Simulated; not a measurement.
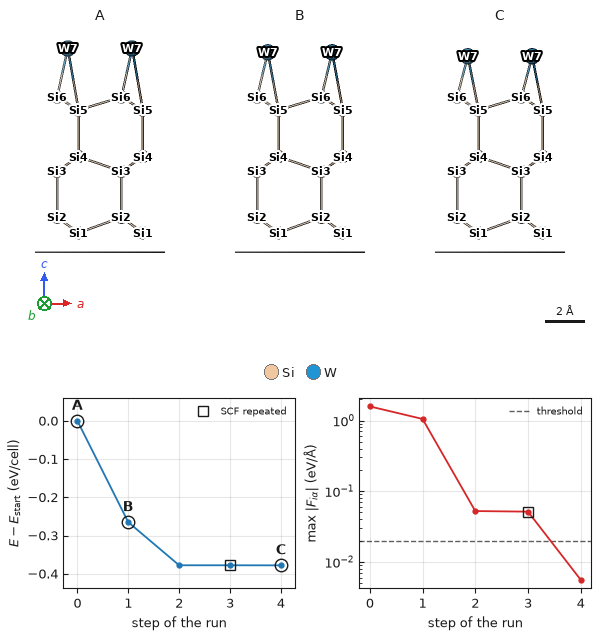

Frames of a constrained relaxation of a slab of composition Si$_{6}$W (cut from the P6_3/mmc phase), marked on the history of the run. A ball-and-stick model of the 2 × 1 repeat of the cell, outlined in the plane, without the vacuum, seen along the b axis.

Case: W over the place (1/6, 2/6) of the surface cell, its height relaxed. The slab is the (0 0 1) face of Si with W on it. 6 atoms are held fixed.

Computed with DFT PBEsol, scalar-relativistic, plane waves, PAW. (plane-wave cutoff 420 eV; k-point mesh 9 × 9 × 1; occupations gaussian; smearing width 0.05 eV; collinear spin; dipole correction; atoms relaxed in a fixed cell; force threshold 0.02 eV/Å; at most 25 steps)

### Describe the path.

The largest move is that of W7, 0.40 Å along the normal (−c). Si stays in place. The cell doesn't change. Some distances before and after: Si5–W7 3.357 → 2.984 Å, Si6–W7 2.733 → 2.374 Å. Bond angles that change, for instance: Si5–Si6–W7 83.1° → 79.2°, Si4–Si5–W7 160.8° → 158.3°. Over 3 accepted moves (4 points after the start) the energy falls by 0.378 eV per cell of the calculation. The largest force component left free by the constraints goes from 1.6 to 0.0056 eV/Å. 1 step only repeated the SCF at the same geometry. From step 0 to 1: W7 moves most (0.19 Å), energy −0.265 eV per cell of the calculation. From step 1 to 4: W7 moves most (0.20 Å), energy −0.113 eV per cell of the calculation.

```
step  E − E(0), meV/atom  largest force component, eV/Å                         note
   0                0.00                         1.5839                             
   1              -37.88                         1.0526                             
   2              -53.97                         0.0524                             
   3              -53.97                         0.0514  same geometry, SCF repeated
   4              -54.00                         0.0056
```

Limits of the set-up: the periodic images lie only 3.8 Å apart, so the values are limited by the cell's size.

The PBEsol relaxation behind this (7 atoms in its input) needed 4.8 min of wall time on one thread of Arm Neoverse V2, with a peak memory of 0.78 GiB. The command was `dft run input.yaml --threads 1 --pin off --max-ram 2560MiB --backend cpu --events-out ev --progress --plain --runs-dir out`. The host was shared, and the program was a development build.
